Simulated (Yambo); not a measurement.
System: zincblende BeTe, space group F-43m, 2 atoms in the primitive cell; cubic a = 5.540 Å. Starting point: PBEsol, PseudoDojo 0.4 SR PBEsol stringent, no spin polarisation, no spin-orbit coupling, 6×6×6 k mesh, 1442 eV cutoff, fixed occupations (Yambo 5.3.0). Many-body step: HF with cutoff of exchange and Vxc 106 Ry.

In PBEsol the smallest gap over these k points is 1.75 eV, with direct gaps of 3.59 eV at Γ, 4.40 eV at L and 4.59 eV at X.

What does HF give?

Answer. Over the k points that were corrected, the smallest gap goes from 1.75 eV in PBEsol (Γ to X) to 7.06 eV in HF (Γ to X), a change of +5.31 eV (+303 %). Counted from the valence top, the lowest empty level moves by +5.92 eV at Γ, +5.88 eV at L and +5.31 eV at X; over the 16 points that were corrected the shifts run from +5.31 to +6.23 eV: a spread of 0.92 eV on a mean of 5.79 eV, so one scissor shift doesn't describe this level. Only two empty levels a point were corrected, so a higher one could drop under them. The top filled level also moves against the valence top, by −1.32 eV at (0.17, −0.50, −0.33).

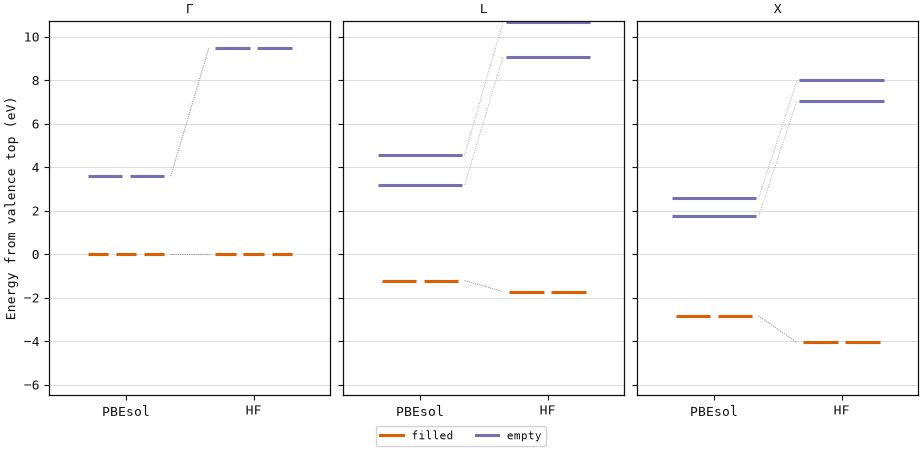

Levels at Γ, L and X in PBEsol and in HF, each set counted from its own valence top. Only the states that were corrected are drawn, so degenerate partners can be missing.

| k point | PBEsol direct gap (eV) | HF direct gap (eV) |
| --- | --- | --- |
| Γ | 3.59 | 9.51 |
| L | 4.40 | 10.79 |
| X | 4.59 | 11.11 |

Hartree-Fock has no screening and overstates gaps by far. Spin-orbit coupling is left out, which matters for Te. The k mesh is thin for exact exchange.

Time and hardware: the Yambo run behind this (2 atoms in its input) took 2.1 min of wall time on one thread of Arm Neoverse V1. The host was shared with other jobs, which can slow a run. The ground-state run before it isn't counted.
